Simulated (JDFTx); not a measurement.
# Geometry relaxation of TiSi (part 2 of 2)

Continued. System: TiSi (Amm2, 2 atoms in the cell). Method: Kohn-Sham DFT of a periodic cell, SCAN, SG15-PBE-1.2, no spin polarisation (JDFTx 1.7.0 (patched build)); cutoff 1088.45 eV, 2×3×3 k-mesh, fermi-dirac of 0.05 eV. The structure derives from a Materials Project entry. The settings are looser than a standard set-up, so the numbers are not reference values.

Geometry of the input (Å; fractional positions):
```
3.7989  0.0000  0.0000
0.0000  1.8067  2.1395
0.0000  -1.8067  2.1395
Ti 0.0000  0.0448  0.0448
Si 0.5000  0.5567  0.5567
```

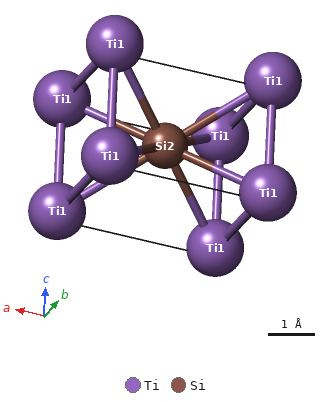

**Figure 1.** The geometry at step 4 of the log (ball-and-stick view of the cell of the calculation, seen at an oblique angle; atoms are numbered from 1 in the order of the input).

### Output, continued
```
-------- Electronic minimization -----------
Will mix electronic and kinetic density at each iteration.
	FillingsUpdate:  mu: +0.525627087  nElectrons: 16.000000
	FillingsUpdate:  mu: +0.509899987  nElectrons: 16.000000
SCF: Cycle:  0   F: -61.683659615868585   dF: -1.552e-02   |Residual|: 3.018e-01   |deigs|: 2.021e-03
	FillingsUpdate:  mu: +0.516795193  nElectrons: 16.000000
SCF: Cycle:  1   F: -61.687317464420317   dF: -3.658e-03   |Residual|: 9.192e-02   |deigs|: 8.121e-03
	FillingsUpdate:  mu: +0.517953160  nElectrons: 16.000000
[... 9 further cycles ...]
SCF: Cycle: 11   F: -61.687801702987059   dF: -2.970e-10   |Residual|: 7.473e-06   |deigs|: 1.527e-06
	FillingsUpdate:  mu: +0.518158247  nElectrons: 16.000000
SCF: Cycle: 12   F: -61.687801703126681   dF: -1.396e-10   |Residual|: 7.720e-06   |deigs|: 5.731e-07
SCF: Converged (|Delta E|<1.000000e-09 for 2 iters).

Setting wave functions to eigenvectors of Hamiltonian
# Lattice vectors:
R =
[      7.27599            0            0  ]
[            0      3.46406     -3.46406  ]
[            0      3.78403      3.78403  ]
unit cell volume = 190.749

# Strain tensor in Cartesian coordinates:
[     0.013514            0            0  ]
[            0    0.0146155            0  ]
[            0            0   -0.0640621  ]

# Stress tensor in Cartesian coordinates [Eh/a0^3]:
[  1.54074e-05            0            0  ]
[            0   2.8401e-05            0  ]
[            0            0 -2.72477e-05  ]

# Ionic positions in cartesian coordinates:
ion Ti   0.000000000000000  -0.000000000000000   0.382630794225878 1
ion Si   3.637995072054708   0.000000000000000   4.169554961211174 1

# Forces in Cartesian coordinates:
force Ti   0.000000000000000  -0.000000000000000  -0.000212359307696 1
force Si   0.000000000000000   0.000000000000000  -0.000082031691385 1

# Energy components:
   Eewald =      -45.4169939413470800
       EH =       14.2795370564759647
     Eloc =      -41.0121319306081276
      Enl =       -4.6120566575914923
      Exc =       -8.4647950248819477
       KE =       23.5389452666739274
-------------------------------------
     Etot =      -61.6874952312787528
       TS =        0.0003064718479306
-------------------------------------
        F =      -61.6878017031266808

LatticeMinimize: Iter:   3  F: -61.687801703126681  |grad|_K:  1.386e-03  alpha:  1.000e+00  linmin: -4.214e-01

-------- Electronic minimization -----------
Will mix electronic and kinetic density at each iteration.
	FillingsUpdate:  mu: +0.518158247  nElectrons: 16.000000
	FillingsUpdate:  mu: +0.519749183  nElectrons: 16.000000
SCF: Cycle:  0   F: -61.687761370730769   dF: -5.769e-04   |Residual|: 3.789e-02   |deigs|: 5.937e-05
	FillingsUpdate:  mu: +0.519237777  nElectrons: 16.000000
SCF: Cycle:  1   F: -61.687810882740415   dF: -4.951e-05   |Residual|: 1.428e-02   |deigs|: 1.233e-03
	FillingsUpdate:  mu: +0.519450192  nElectrons: 16.000000
[... 7 further cycles ...]
SCF: Cycle:  9   F: -61.687818010782685   dF: -3.631e-10   |Residual|: 6.879e-06   |deigs|: 6.980e-07
	FillingsUpdate:  mu: +0.519549624  nElectrons: 16.000000
SCF: Cycle: 10   F: -61.687818010977907   dF: -1.952e-10   |Residual|: 7.594e-06   |deigs|: 1.168e-06
SCF: Converged (|Delta E|<1.000000e-09 for 2 iters).

Setting wave functions to eigenvectors of Hamiltonian
# Lattice vectors:
R =
[      7.26402            0            0  ]
[            0      3.45332     -3.45332  ]
[            0      3.79483      3.79483  ]
unit cell volume = 190.387

# Strain tensor in Cartesian coordinates:
[    0.0118472            0            0  ]
[            0      0.01147            0  ]
[            0            0     -0.06139  ]

# Stress tensor in Cartesian coordinates [Eh/a0^3]:
[ -1.29085e-05            0            0  ]
[            0 -4.51965e-06            0  ]
[            0            0 -4.48078e-06  ]

# Ionic positions in cartesian coordinates:
ion Ti   0.000000000000000  -0.000000000000000   0.382387951305892 1
ion Si   3.632012085845693   0.000000000000000   4.182794281843963 1

# Forces in Cartesian coordinates:
force Ti   0.000000000000000   0.000000000000000  -0.000191571822886 1
force Si   0.000000000000000   0.000000000000000  -0.000147796141635 1

# Energy components:
   Eewald =      -45.4526631484084263
       EH =       14.2624024477237157
     Eloc =      -40.9625286001911348
      Enl =       -4.6115116831184109
      Exc =       -8.4663546881878773
       KE =       23.5431393627885868
-------------------------------------
     Etot =      -61.6875163093935370
       TS =        0.0003017015843663
-------------------------------------
        F =      -61.6878180109779066

LatticeMinimize: Iter:   4  F: -61.687818010977907  |grad|_K:  4.710e-04  alpha:  1.000e+00  linmin:  3.127e-01

-------- Electronic minimization -----------
Will mix electronic and kinetic density at each iteration.
	FillingsUpdate:  mu: +0.519549624  nElectrons: 16.000000
	FillingsUpdate:  mu: +0.517639298  nElectrons: 16.000000
SCF: Cycle:  0   F: -61.687793536195450   dF: -1.909e-05   |Residual|: 2.482e-02   |deigs|: 4.464e-06
	FillingsUpdate:  mu: +0.518503722  nElectrons: 16.000000
SCF: Cycle:  1   F: -61.687817443458968   dF: -2.391e-05   |Residual|: 6.881e-03   |deigs|: 1.237e-03
	FillingsUpdate:  mu: +0.518515152  nElectrons: 16.000000
[... 6 further cycles ...]
SCF: Cycle:  8   F: -61.687819075628823   dF: -5.030e-10   |Residual|: 2.246e-05   |deigs|: 2.352e-06
	FillingsUpdate:  mu: +0.518459457  nElectrons: 16.000000
SCF: Cycle:  9   F: -61.687819075728065   dF: -9.924e-11   |Residual|: 5.345e-06   |deigs|: 9.557e-07
SCF: Converged (|Delta E|<1.000000e-09 for 2 iters).

Setting wave functions to eigenvectors of Hamiltonian
# Lattice vectors:
R =
[      7.27227            0            0  ]
[            0      3.45467     -3.45467  ]
[            0      3.79645      3.79645  ]
unit cell volume = 190.759

# Strain tensor in Cartesian coordinates:
[    0.0129957            0            0  ]
[            0    0.0118642            0  ]
[            0            0   -0.0609894  ]

# Stress tensor in Cartesian coordinates [Eh/a0^3]:
[  4.30065e-06            0            0  ]
[            0  3.76886e-06            0  ]
[            0            0  2.00452e-06  ]

# Ionic positions in cartesian coordinates:
ion Ti   0.000000000000000   0.000000000000000   0.382199991736276 1
ion Si   3.636134626781921   0.000000000000000   4.184930619242334 1

# Forces in Cartesian coordinates:
force Ti   0.000000000000000   0.000000000000000  -0.000195359565843 1
force Si   0.000000000000000   0.000000000000000  -0.000163390478419 1

# Energy components:
   Eewald =      -45.4201081516783560
       EH =       14.2760526633187066
     Eloc =      -41.0058738957674507
      Enl =       -4.6117546777947123
      Exc =       -8.4648011793216043
       KE =       23.5389677949072755
-------------------------------------
     Etot =      -61.6875174463361304
       TS =        0.0003016293919315
-------------------------------------
        F =      -61.6878190757280649

LatticeMinimize: Iter:   5  F: -61.687819075728065  |grad|_K:  1.995e-04  alpha:  1.000e+00  linmin:  8.426e-01

-------- Electronic minimization -----------
Will mix electronic and kinetic density at each iteration.
	FillingsUpdate:  mu: +0.518459457  nElectrons: 16.000000
	FillingsUpdate:  mu: +0.519046783  nElectrons: 16.000000
SCF: Cycle:  0   F: -61.687816691637842   dF: -1.654e-06   |Residual|: 7.268e-03   |deigs|: 4.314e-07
	FillingsUpdate:  mu: +0.518795458  nElectrons: 16.000000
SCF: Cycle:  1   F: -61.687819165134712   dF: -2.473e-06   |Residual|: 2.215e-03   |deigs|: 3.619e-04
	FillingsUpdate:  mu: +0.518785744  nElectrons: 16.000000
[... 4 further cycles ...]
SCF: Cycle:  6   F: -61.687819301944998   dF: -4.453e-10   |Residual|: 1.417e-05   |deigs|: 1.877e-06
	FillingsUpdate:  mu: +0.518799420  nElectrons: 16.000000
SCF: Cycle:  7   F: -61.687819302042875   dF: -9.788e-11   |Residual|: 3.393e-06   |deigs|: 6.200e-07
SCF: Converged (|Delta E|<1.000000e-09 for 2 iters).

Setting wave functions to eigenvectors of Hamiltonian
# Lattice vectors:
R =
[      7.27037            0            0  ]
[            0      3.45388     -3.45388  ]
[            0      3.79602      3.79602  ]
unit cell volume = 190.644

# Strain tensor in Cartesian coordinates:
[    0.0127319            0            0  ]
[            0    0.0116323            0  ]
[            0            0   -0.0610957  ]

# Stress tensor in Cartesian coordinates [Eh/a0^3]:
[ -1.12288e-07            0            0  ]
[            0  4.34753e-07            0  ]
[            0            0  1.83831e-07  ]

# Ionic positions in cartesian coordinates:
ion Ti   0.000000000000000   0.000000000000000   0.381977596829556 1
ion Si   3.635187488801860   0.000000000000000   4.184635665429208 1

# Forces in Cartesian coordinates:
force Ti   0.000000000000000   0.000000000000000  -0.000187147402340 1
force Si   0.000000000000000  -0.000000000000000  -0.000172906104278 1

# Energy components:
   Eewald =      -45.4296193713714374
       EH =       14.2723659812591954
     Eloc =      -40.9935449460696546
      Enl =       -4.6116944113721869
      Exc =       -8.4652817820020623
       KE =       23.5402567557708124
-------------------------------------
     Etot =      -61.6875177737853306
       TS =        0.0003015282575413
-------------------------------------
        F =      -61.6878193020428753

LatticeMinimize: Iter:   6  F: -61.687819302042875  |grad|_K:  1.879e-05  alpha:  1.000e+00  linmin: -1.656e-01

-------- Electronic minimization -----------
Will mix electronic and kinetic density at each iteration.
	FillingsUpdate:  mu: +0.518799420  nElectrons: 16.000000
	FillingsUpdate:  mu: +0.518823501  nElectrons: 16.000000
SCF: Cycle:  0   F: -61.687819233616928   dF: -1.394e-07   |Residual|: 1.050e-03   |deigs|: 1.729e-07
	FillingsUpdate:  mu: +0.518814642  nElectrons: 16.000000
SCF: Cycle:  1   F: -61.687819295755787   dF: -6.214e-08   |Residual|: 3.475e-04   |deigs|: 1.250e-05
	FillingsUpdate:  mu: +0.518813220  nElectrons: 16.000000
SCF: Cycle:  2   F: -61.687819304262817   dF: -8.507e-09   |Residual|: 7.708e-05   |deigs|: 3.287e-06
	FillingsUpdate:  mu: +0.518813901  nElectrons: 16.000000
SCF: Cycle:  3   F: -61.687819304613591   dF: -3.508e-10   |Residual|: 2.905e-05   |deigs|: 9.015e-07
	FillingsUpdate:  mu: +0.518813488  nElectrons: 16.000000
SCF: Cycle:  4   F: -61.687819304741396   dF: -1.278e-10   |Residual|: 1.013e-05   |deigs|: 7.158e-07
SCF: Converged (|Delta E|<1.000000e-09 for 2 iters).

Setting wave functions to eigenvectors of Hamiltonian
# Lattice vectors:
R =
[      7.27043            0            0  ]
[            0      3.45379     -3.45379  ]
[            0        3.796        3.796  ]
unit cell volume = 190.639

# Strain tensor in Cartesian coordinates:
[    0.0127397            0            0  ]
[            0    0.0116057            0  ]
[            0            0   -0.0611016  ]

# Stress tensor in Cartesian coordinates [Eh/a0^3]:
[ -5.82941e-08            0            0  ]
[            0  1.80671e-07            0  ]
[            0            0  9.03927e-08  ]

# Ionic positions in cartesian coordinates:
ion Ti   0.000000000000000   0.000000000000000   0.381895057683180 1
ion Si   3.635215717860617   0.000000000000000   4.184689840323884 1

# Forces in Cartesian coordinates:
force Ti   0.000000000000000  -0.000000000000000  -0.000171350031550 1
force Si   0.000000000000000   0.000000000000000  -0.000177039844242 1

# Energy components:
   Eewald =      -45.4298964896899520
       EH =       14.2723318112983417
     Eloc =      -40.9932712635098184
      Enl =       -4.6116964076226177
      Exc =       -8.4653026843242394
       KE =       23.5403172347444851
-------------------------------------
     Etot =      -61.6875177991037944
       TS =        0.0003015056376013
-------------------------------------
        F =      -61.6878193047413959

LatticeMinimize: Iter:   7  F: -61.687819304741396  |grad|_K:  7.966e-06  alpha:  1.000e+00  linmin: -2.210e-02
LatticeMinimize: Converged (|Delta F|<1.000000e-06 for 2 iters).

Dumping 'run.eigStats' ...
	eMin: -1.682356 at state 0 ( [ +0.000000 +0.000000 +0.000000 ] spin 0 )
	HOMO: +0.518760 at state 2 ( [ +0.000000 +0.333333 +0.333333 ] spin 0 )
	mu  : +0.518813
	LUMO: +0.534611 at state 4 ( [ +0.500000 +0.000000 +0.000000 ] spin 0 )
	eMax: +0.855831 at state 4 ( [ +0.500000 +0.000000 +0.000000 ] spin 0 )
	HOMO-LUMO gap: +0.015852
	Optical gap  : +0.031447 at state 2 ( [ +0.000000 +0.333333 +0.333333 ] spin 0 )
Done!
```

### Trajectory as extended XYZ (Å, eV, eV/Å), 8 frames, from step=0 to step=7
```
2
Lattice="3.7989 0.0000 0.0000 0.0000 1.8067 2.1395 0.0000 -1.8067 2.1395" Properties=species:S:1:pos:R:3:forces:R:3 step=0 energy=-1678.50418
Ti    0.0000    0.0000    0.1919    0.0000   0.0000   0.0280
Si    1.8995    0.0000    2.3819    0.0000   0.0000  -0.0563
2
Lattice="3.8080 0.0000 0.0000 0.0000 1.8094 2.1190 0.0000 -1.8094 2.1190" Properties=species:S:1:pos:R:3:forces:R:3 step=1 energy=-1678.53354
Ti    0.0000    0.0000    0.1913    0.0000   0.0000   0.0324
Si    1.9040    0.0000    2.3579    0.0000   0.0000  -0.0625
2
Lattice="3.8730 0.0000 0.0000 0.0000 1.8302 1.9648 0.0000 -1.8302 1.9648" Properties=species:S:1:pos:R:3:forces:R:3 step=2 energy=-1678.59743
Ti    0.0000    0.0000    0.1897    0.0000   0.0000   0.0376
Si    1.9365    0.0000    2.1739    0.0000   0.0000  -0.0560
2
Lattice="3.8503 0.0000 0.0000 0.0000 1.8331 2.0024 0.0000 -1.8331 2.0024" Properties=species:S:1:pos:R:3:forces:R:3 step=3 energy=-1678.61060
Ti    0.0000    0.0000    0.2025    0.0000   0.0000  -0.0109
Si    1.9251    0.0000    2.2064    0.0000   0.0000  -0.0042
2
Lattice="3.8440 0.0000 0.0000 0.0000 1.8274 2.0081 0.0000 -1.8274 2.0081" Properties=species:S:1:pos:R:3:forces:R:3 step=4 energy=-1678.61104
Ti    0.0000    0.0000    0.2024    0.0000   0.0000  -0.0099
Si    1.9220    0.0000    2.2134    0.0000   0.0000  -0.0076
2
Lattice="3.8483 0.0000 0.0000 0.0000 1.8281 2.0090 0.0000 -1.8281 2.0090" Properties=species:S:1:pos:R:3:forces:R:3 step=5 energy=-1678.61107
Ti    0.0000    0.0000    0.2023    0.0000   0.0000  -0.0100
Si    1.9242    0.0000    2.2146    0.0000   0.0000  -0.0084
2
Lattice="3.8473 0.0000 0.0000 0.0000 1.8277 2.0088 0.0000 -1.8277 2.0088" Properties=species:S:1:pos:R:3:forces:R:3 step=6 energy=-1678.61108
Ti    0.0000    0.0000    0.2021    0.0000   0.0000  -0.0096
Si    1.9237    0.0000    2.2144    0.0000   0.0000  -0.0089
2
Lattice="3.8473 0.0000 0.0000 0.0000 1.8277 2.0088 0.0000 -1.8277 2.0088" Properties=species:S:1:pos:R:3:forces:R:3 step=7 energy=-1678.61108
Ti    0.0000    0.0000    0.2021    0.0000   0.0000  -0.0088
Si    1.9237    0.0000    2.2144    0.0000   0.0000  -0.0091
```

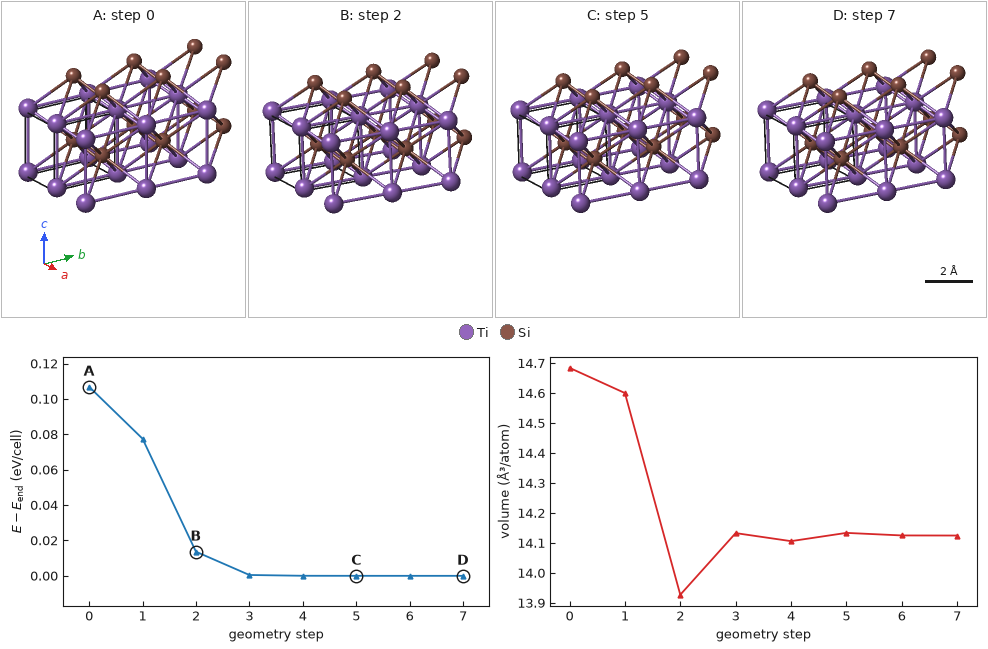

**Figure 2.** Frames of the relaxation (ball-and-stick view of the cell of the calculation, repeated 2 × 3 × 2, seen slightly off an axis) above the curves, on which the letters mark them (steps are counted from 0).

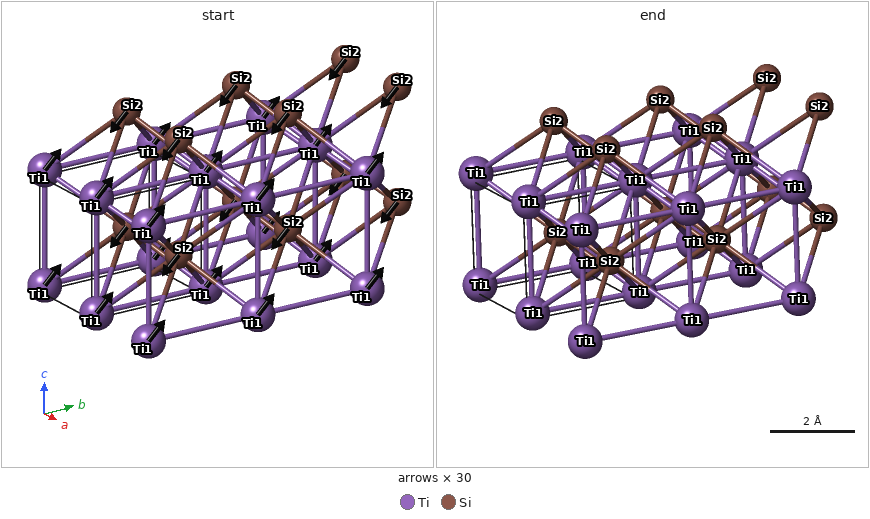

**Figure 3.** Before (left) and after (right) the relaxation, at one scale (ball-and-stick view of the cell of the calculation, repeated 2 × 3 × 2, seen slightly off an axis). The black arrows give the displacements (without the part carried along by the change of the cell), magnified 30 times. The largest moves relative to the cell, 0.022 Å, are those of Ti1 and Si2. By element the largest moves are Ti 0.022 Å, Si 0.022 Å. Cell: a 3.799 → 3.847 Å (+1.3 %), b = c 2.800 → 2.716 Å (−3.0 %), α 80.4° → 84.6°. Volume −3.8 %. Among the contacts that change: Ti1–Si2 2.899 → 2.784 Å, Ti1–Ti1 2.800 → 2.716 Å. The space group (tolerance 0.01 Å) goes from Amm2 (No. 38) to Cmmm (No. 65). The energy falls by 0.107 eV per cell of the calculation in 7 geometry steps. Largest force component: 0.056 eV/Å at the start, 0.0091 eV/Å at the end. (Atoms are counted from 1 in the order of the input.)

### Results in brief

- outcome: converged
- space group (tolerance 0.01 Å): Amm2 (38) → Cmmm (65)
- electrons treated: 16
- free energy: −1678.6111 eV
- Fermi energy: 14.118 eV
- gap on the k-point mesh: none (metallic)
- pressure: 0.00 GPa
- final volume: 28.25 Å³
- largest force (length of the vector) at the end: 0.009 eV/Å
- final cell: a = 3.847 Å, b = 2.716 Å, c = 2.716 Å, α = 84.59°, β = 90.00°, γ = 90.00°

### Notes

Settings noted for this run: functional set to SCAN. The settings depart from the standard set-up of this series, which can bear on the numbers. Points of doubt noted for this run: coarse mesh; metagga forces on grid.

Hardware: one thread of AMD EPYC 9R45 (Zen 5). The host was shared with other jobs.
